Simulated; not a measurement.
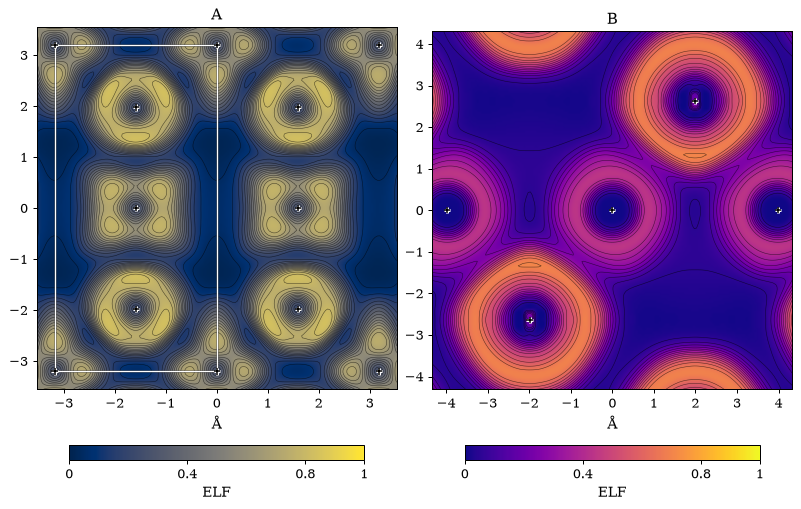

The electron localisation function of 2 systems, each on a plane through atoms (crosses mark nuclei in the plane).

These are results of an electronic-structure code, DFT r2SCAN, scalar-relativistic, plane waves, PAW, not measurements.

System 1: IrO2, the (110) plane of the conventional cell. Space group P4₂/mnm; started from the IrO2 prototype; computed pressure about −7 GPa in this cell; the program warned that a starting moment wasn't kept; spin-polarised, but the moments vanished.

```cif
data_structure
_symmetry_space_group_name_H-M 'P 1'
_symmetry_Int_Tables_number 1
_cell_length_a 4.5297
_cell_length_b 4.5297
_cell_length_c 3.1788
_cell_angle_alpha 90.000
_cell_angle_beta 90.000
_cell_angle_gamma 90.000
_cell_volume 65.22
loop_
_atom_site_label
_atom_site_type_symbol
_atom_site_fract_x
_atom_site_fract_y
_atom_site_fract_z
_atom_site_occupancy
Ir1 Ir 0.00000 0.00000 0.00000 1
Ir2 Ir 0.50000 0.50000 0.50000 1
O1 O 0.30827 0.30827 0.00000 1
O2 O 0.19173 0.80827 0.50000 1
O3 O 0.69173 0.69173 0.00000 1
O4 O 0.80827 0.19173 0.50000 1
```

System 2: TePb, the (110) plane of the conventional cell. Space group P6₃/mmc; started from the NiAs prototype, which need not be the ambient phase.

> Which map belongs to which system?

Panel A is system 1, IrO2: the plane holds Ir and O. Ir–O (1.97 Å): the ELF peaks at about 0.85 in the valence shell of O, 0.6 Å from its nucleus, and is about 0.20 at the midpoint; no shared electron pair shows on this line. Panel B is system 2, TePb: the plane holds Pb and Te. Te–Pb (3.31 Å): the ELF peaks at about 0.70 in the valence shell of Te, 1.3 Å from its nucleus, and drops to about 0.25 between the two atoms.

Run times: of two timed runs behind this (r2SCAN single point; inputs of 4 to 6 atoms), the shorter took 12 s of wall time and the longer 31 s, on 2 to 4 threads of Arm Neoverse V2. Launch command of the longer: `dft run input.yaml --threads 4 --pin off --max-ram 7168MiB --backend cpu --events-out ev --progress --plain --runs-dir out`. The hosts were shared, and the program was a development build.
